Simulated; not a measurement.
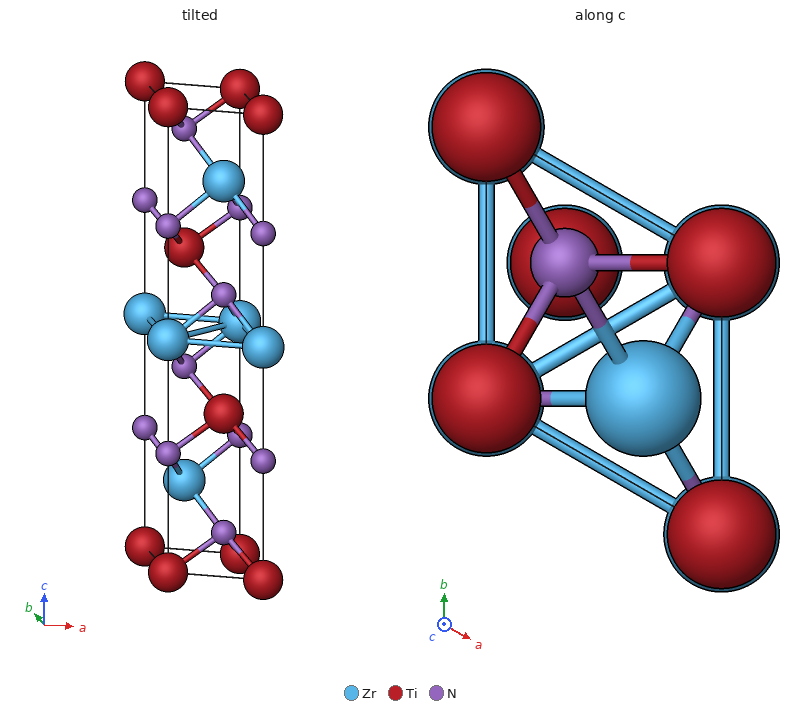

View slightly off an axis and along the c axis, drawn as a ball-and-stick model. The conventional unit cell is drawn as a box. Cell: a = 3.14 Å, b = 3.14 Å, c = 15.29 Å, α = 90.00°, β = 90.00°, γ = 120.00°.

The cell started as a structure listed in the Materials Project. Earlier steps of the study may have refined or changed the cell and positions. It went into a calculation with the program.

Question: In words:

Answer: It has the composition ZrTiN2. It belongs to space group R-3m (No. 166) and has a rhombohedral (trigonal R) lattice. Content of the cell: 3 Zr, 3 Ti, 6 N (Z = 3). Ti is coordinated by six N in an octahedral arrangement at about 2.2 Å. Each N atom is coordinated by three Zr and three Ti in an octahedral arrangement (about 2.3 Å to Zr, 2.2 Å to Ti). Some metal-metal contacts may not be counted. The bonds build a three-dimensional framework.

Setup: unnamed code, DFT PBEsol, scalar-relativistic, plane waves, PAW; wavefunction cutoff 420 eV, k-points about 0.16 Å⁻¹ apart, Gaussian smearing of 0.1 eV, no spin polarisation.

Question: Is the electronic structure metallic or gapped?

Answer: No gap: in this calculation bands cross the Fermi level.

Question: What does a Bader analysis give?

Answer: Zr +1.88 e; Ti +1.72 e; N -1.80 e.

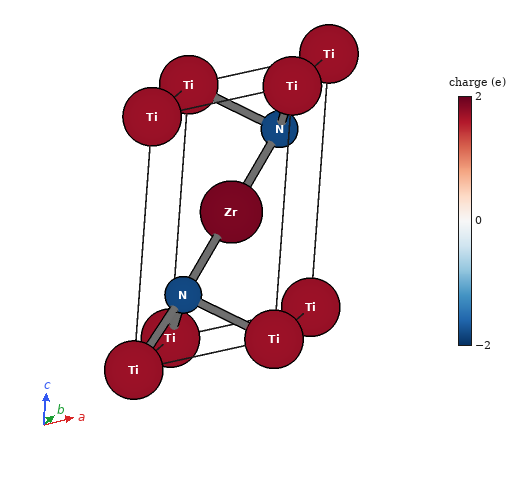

The atoms coloured by those charges. The run's cell of 4 atoms is drawn in a reduced setting, so axes and origin can differ from the first picture.

Question: Is this an equilibrium geometry for the method given?

Answer: No. All forces vanish to within 0.01 eV/Å. The pressure is -7.7 GPa, so the cell would contract.

The PBEsol single point behind this (4 atoms in its input) took 76 s of wall time on one thread (processor not recorded). The program was a development build.
